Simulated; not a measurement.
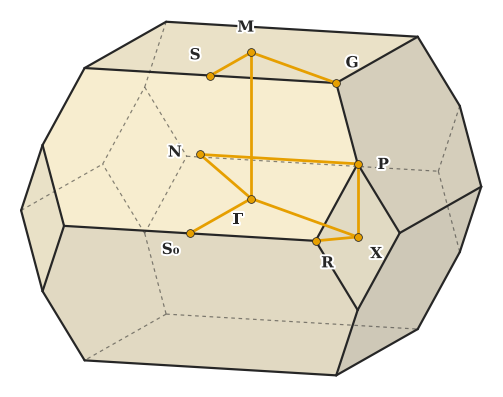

For AgIO4, the end point of a relaxation at fixed volume with DFT PBE+D3(BJ), scalar-relativistic, plane waves, PAW: the figure shows the first Brillouin zone with its special points and a band path. All values are computed from the atomic coordinates in the standard setting (tolerance 0.002 Å).

Labels and path follow the convention of Hinuma et al. (2017), as computed by seekpath.

> What lattice type do the shape and the labels point to?

A body-centred tetragonal lattice (tI; extended symbol tI2). The zone is a truncated octahedron in its combinatorial type: 14 faces (6 with 4 edges, 8 with 6 edges), 36 edges, 24 vertices.

> In which order does the conventional band path visit the special points?

Γ–X–P–N–Γ–M–S | S₀–Γ | X–R | G–M

Run time: the PBE+D3(BJ) fixed-volume relaxation behind this (12 atoms in its input) took 2.4 min of wall time on 2 threads of Intel Xeon Platinum 8488C (Sapphire Rapids). The host was shared with other jobs. The program was a development build.
